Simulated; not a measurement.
Input

```
crystal:
  lattice:
    - [3.71, 0.0, 0.0]
    - [-1.855, 3.212954248, 0.0]
    - [0.0, 0.0, 5.74791]
  atoms:
    - { symbol: As, position: [0.6666666667, 0.3333333333, 0.75] }
    - { symbol: As, position: [0.3333333333, 0.6666666667, 0.25] }
    - { symbol: Mn, position: [0.0, 0.0, 0.5], spin: 4.0 }
    - { symbol: Mn, position: [0.0, 0.0, 0.0], spin: 4.0 }
hamiltonian:
  xc: pbe
  pseudopotentials: { kind: paw }
magnetization:
  spin_polarized: true
kpoints:
  mp_grid: { grid: [7, 7, 4] }
scf:
  occupations: { method: fermi_dirac, width: 0.05 }
output:
  forces: true
  stress: true
  eigenvalues: true
  write_density: true
  write_potential: true
  elf: true
  volumetric_format: npy
```

Launched as:

```sh
dft run input.yaml --threads 2 --pin off --max-ram 5632MiB --backend cpu --events-out ev --progress --plain --runs-dir out
```

Below, planes, directions and counts refer to the conventional cell (a = 3.71 Å, b = 3.71 Å, c = 5.75 Å, α = 90.00°, β = 90.00°, γ = 120.00°).

Space group P6₃/mmc; computed pressure about −4 GPa in this cell; spin-polarised.

All numbers below come from an electronic-structure code, Kohn-Sham DFT of a periodic cell, PBE, built-in PAW.

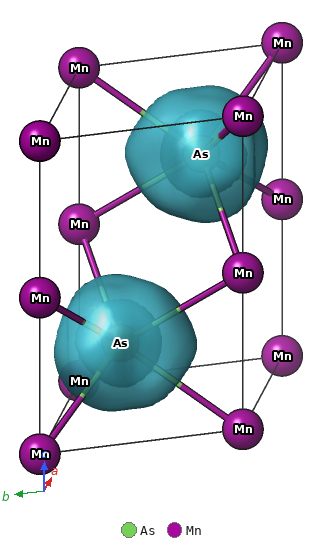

MnAs. Isosurface of the ELF at 0.6 (cyan), seen at an oblique angle. Core shells and regions of very low density are left out. Sticks mark near contacts.

In a PAW calculation such maps are meaningful between the atoms, not at the nuclei.

Where are the electrons localised?

The surface consists of two regions wrapped around As (the valence shell of each), counted in one cell of 4 atoms. Any copies at cell faces, edges or corners count once.

Values along some short contacts:
Mn–As (2.58 Å): the ELF is about 0.50 at the midpoint.

Does the calculation give a band gap?

It is metallic or semimetallic at this level of theory: no gap opens.

Time and hardware: the PBE single point behind this (4 atoms in its input) took 6.4 s of wall time on 2 threads of Arm Neoverse V2, with a peak memory of 0.44 GiB. The host was shared, and the program was a development build.
